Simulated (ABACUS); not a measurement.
**A series of single points on CoSi2**

System: CoSi2 (3 atoms in the cell).
Method: Kohn-Sham DFT of a periodic cell, PBE, PseudoDojo NC SR 0.4.1 PBE standard, spin-polarised (ABACUS 3.10.1).

The 7 runs differ only in the geometry, by an even scaling of the cell at fixed fractional positions. The structure derives from an entry of the Crystallography Open Database.

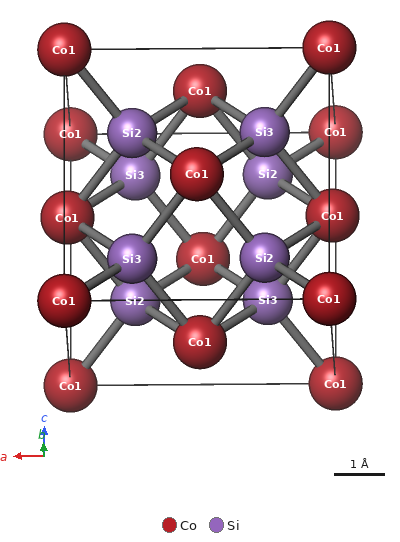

Figure 1. The structure of run 4 (ball-and-stick view of the cell 4 times as large as that of the calculation, set on its symmetry axes, seen at an oblique angle; atoms are numbered from 1 in the order of the input).

### Input of run 4
```
INPUT_PARAMETERS
suffix              CoSi2
calculation         scf
basis_type          pw
pseudo_dir          ./
symmetry            1
dft_functional      pbe
ecutwfc             97
pseudo_rcut         10
nspin               2
nbands              18
ks_solver           dav
smearing_method     fd
smearing_sigma      0.00367493
scf_thr             1e-08
scf_nmax            100
mixing_type         broyden
mixing_beta         0.4
cal_force           1
cal_stress          1
kpar                4
```

### File STRU of run 4
```
ATOMIC_SPECIES
Co 58.9332 Co.upf
Si 28.0850 Si.upf

LATTICE_CONSTANT
1.8897261246

LATTICE_VECTORS
0.0000000000 2.6780000000 2.6780000000
2.6780000000 0.0000000000 2.6780000000
2.6780000000 2.6780000000 0.0000000000

ATOMIC_POSITIONS
Direct

Co
0.0
1
0.0000000000 0.0000000000 0.0000000000 1 1 1 mag 2

Si
0.0
2
0.7500000000 0.7500000000 0.7500000000 1 1 1 mag 0
0.2500000000 0.2500000000 0.2500000000 1 1 1 mag 0
```

### File KPT of run 4
```
K_POINTS
0
Gamma
9 9 9 0 0 0
```

Command:
```bash
OMP_NUM_THREADS=1 mpirun -np 4 abacus > log
```

Run 3 differs from it as follows:
```diff
-0.0000000000 2.6780000000 2.6780000000
-2.6780000000 0.0000000000 2.6780000000
-2.6780000000 2.6780000000 0.0000000000
+0.0000000000 2.6600263041 2.6600263041
+2.6600263041 0.0000000000 2.6600263041
+2.6600263041 2.6600263041 0.0000000000
```

### Results, with one run withheld

```csv
run,volume per atom (Å³),"free energy per atom, from the lowest run given (meV)",pressure (GPa)
1,12.036,31.80,13.40
2,12.292,14.24,8.64
3,12.548,?,?
4,12.804,0.00,0.54
5,13.060,1.90,−2.89
6,13.316,8.97,−5.95
7,13.572,20.67,−8.68
```

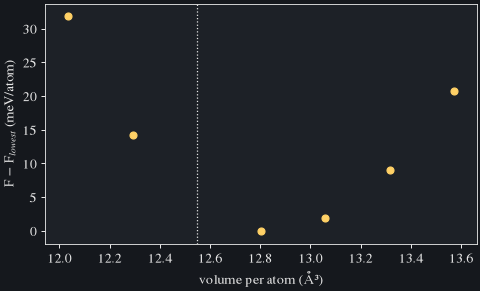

Figure 2. Free energy per atom of the runs given; the dotted line marks run 3.

Estimate the energy of run 3 from the others.

A cubic polynomial in V^(−2/3) (the Birch–Murnaghan form), fitted to the 6 runs given, misses them by under 0.01 meV per atom. With x = V^(−2/3) − 0.18249 Å⁻², it reads F = −0.052744 + 149.52 x + 4.8379e+05 x² + 7.2936e+05 x³ (meV per atom). At run 3 it gives 3.89 meV per atom, and the run itself gives 3.89. The slope of the fit gives a pressure −dF/dV of 4.38 GPa there, and the run prints 4.36 GPa. The fit has its minimum at 12.844 Å³ per atom, where V d²F/dV² gives 178 GPa: the bulk modulus at this level, since symmetry fixes the shape and the positions.

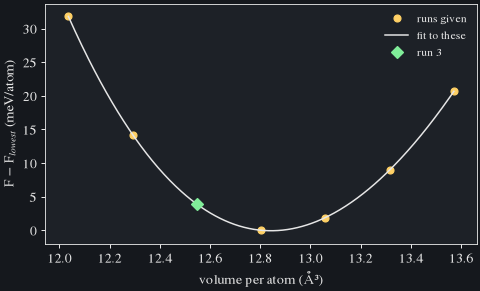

Figure 3. The fit and the withheld run.

### Some lines of the output (run 3)
```
[...]
 E_Fermi        0.9767352191         13.2891644169
 E_Fermi        0.9808658799         13.3453649398
 E_Fermi        0.9798494838         13.3315361623
 E_Fermi        0.9791614123         13.3221744690
 E_Fermi        0.9797330261         13.3299516740
 E_Fermi        0.9799744695         13.3332366802
 E_Fermi        0.9799723385         13.3332076857
 E_Fermi        0.9799247488         13.3325601950
 E_KS(sigma->0) -323.0988615821      -4395.9855348304
 E_Fermi        0.9799359909         13.3327131514
 final etot is -4395.9906885 eV
 EFERMI = 13.332713151 eV
 TOTAL-PRESSURE: 43.628848 KBAR
 !FINAL_ETOT_IS -4395.9906884772044577 eV
```

Cost: 7 timed runs behind this (PBE equation of state; inputs of 3 atoms) took 26 to 33 s of wall time each (median 29 s), on 4 MPI ranks of Intel Xeon Platinum 8488C (Sapphire Rapids). The hosts were shared with other jobs, which can slow a run.
